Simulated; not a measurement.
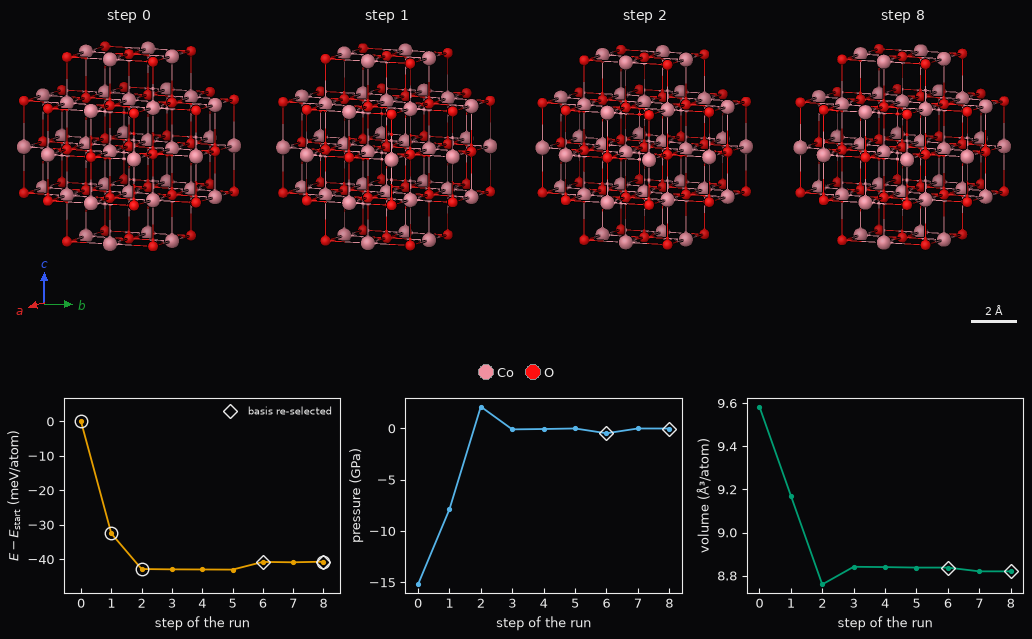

Frames of a relaxation of a crystal of CoO (set up in I4/mmm), marked on the history of the run. The picture is a ball-and-stick view of the larger cell on standard axes (4 times the calculation's cell), seen slightly off an axis.

Case: relaxed kmesh: [4, 4, 4] Gamma-centred.

The calculation used DFT PBEsol, scalar-relativistic, plane waves, PAW. Settings: plane-wave cutoff 420 eV; k-point mesh 4 × 4 × 4; occupations gaussian; smearing width 0.1 eV; collinear spin; cell and atoms relaxed; force threshold 0.01 eV/Å; at most 60 steps.

> What happens along the run?

The energy falls by 40.7 meV per atom in 6 accepted moves (8 points after the start). All forces vanish by symmetry, so only the cell relaxes. The pressure goes from −15.19 to −0.01 GPa. The SCF was repeated twice at an unchanged geometry on a basis and grid sized afresh for the cell, which shifted the energy by 2.2 meV per atom at most. The atoms keep their places relative to the cell (all moves are under 0.005 Å). The drawn cell changes as follows: a = b 4.265 → 4.132 Å (−3.1 %), c 4.215 → 4.132 Å (−2.0 %); the volume changes by −8.0 %. Some distances before and after: Co–O 2.133 → 2.066 Å, Co–O 2.107 → 2.066 Å. The space group (tolerance 0.01 Å) goes from I4/mmm (No. 139) to Fm-3m (No. 225). Energy changes below include the shifts from bases selected anew. From step 0 to 1: volume −4.3 %, energy −32.5 meV per atom. From step 1 to 2: volume −4.5 %, energy −10.3 meV per atom. From step 2 to 8: volume +0.7 %, energy +2.1 meV per atom.

```
step  E − E(0), meV/atom  pressure, GPa  volume, Å³/atom                      note
   0                0.00         -15.19            9.584                          
   1              -32.50          -7.88            9.171                          
   2              -42.82           2.13            8.759                          
   3              -42.91          -0.09            8.841                          
   4              -42.95          -0.05            8.840                          
   5              -42.99           0.00            8.838                          
   6              -40.75          -0.47            8.838  same geometry, new basis
   7              -40.86           0.00            8.820                          
   8              -40.68          -0.01            8.820  same geometry, new basis
```

Limits of the set-up: the k-point mesh may be coarse for a cell with partly filled bands.

The PBEsol cell relaxation behind this (2 atoms in its input) took 23 s of wall time on one thread of Intel Xeon at 2.5 GHz (Skylake/Cascade Lake), with a peak memory of 0.32 GiB. The command was `dft run input.yaml --threads 1 --pin off --max-ram 2560MiB --backend cpu --events-out ev --progress --plain --runs-dir out`. The host was shared, so the time is rough. The program was a development build.
